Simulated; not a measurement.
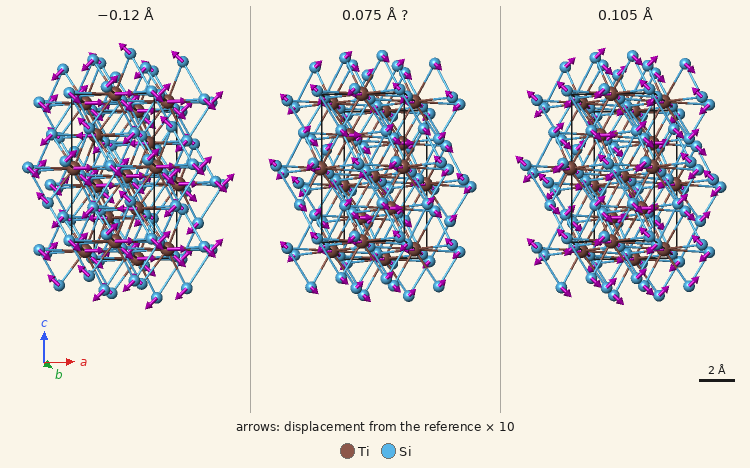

Energy scan for crystalline TiSi2 (Fddd), in which a normal mode at the zone centre is frozen in with the cell fixed, the amplitude being the largest displacement of an atom. The picture is a ball-and-stick view of the conventional cell (4 times the calculation's cell), seen along the b axis, with a slight tilt. Purple arrows: displacements from the reference. Lengths and directions refer to the drawn axes.

Computed with DFT PBE, scalar-relativistic, plane waves, PAW. (plane-wave cutoff 420 eV; k-point mesh 14 × 14 × 14; occupations gaussian; smearing width 0.15 eV; no spin polarisation). Energies (free energies at the smearing named) are counted from the relaxed crystal.

```
largest displacement (Å)  energy change (meV/cell)
                  −0.120                     290.5
                  −0.060                      72.0
                   0.000                       0.0
                   0.030                      18.0
                   0.075                         ?
                   0.090                     162.5
                   0.105                     221.8
```

**Estimate the missing energy from the other rows, and compare with the calculation.**

A straight line between the two neighbours gives 126.4 meV/cell. A cubic through the four nearest rows (0.000, 0.030, 0.090, 0.105) gives, with Lagrange weights, (−0.0714)(0.0) + (0.2500)(18.0) + (1.2500)(162.5) + (−0.4286)(221.8) = 112.6 meV/cell. The calculation gives 112.6 meV/cell, so the cubic is right to the digits shown and the straight line 13.8 meV/cell too high, as the curve bends upwards here.

The whole profile:

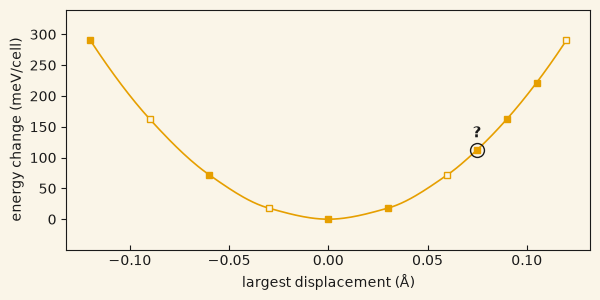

Wall-clock times, where recorded: PBE single point (7 runs, 6 atoms), 15 to 66 s each on 1 to 2 threads; PBE phonon run, 14 min on 2 threads. They ran on AMD EPYC 9R45 (Zen 5) or Intel Xeon at 2.7 GHz. Launch command of the longest: `dft run input.yaml --threads 2 --pin off --max-ram 5120MiB --backend cpu --events-out ev --progress --plain --runs-dir out`. The times give a sense of scale, and aren't a controlled comparison. The hosts were shared, and the program was a development build.
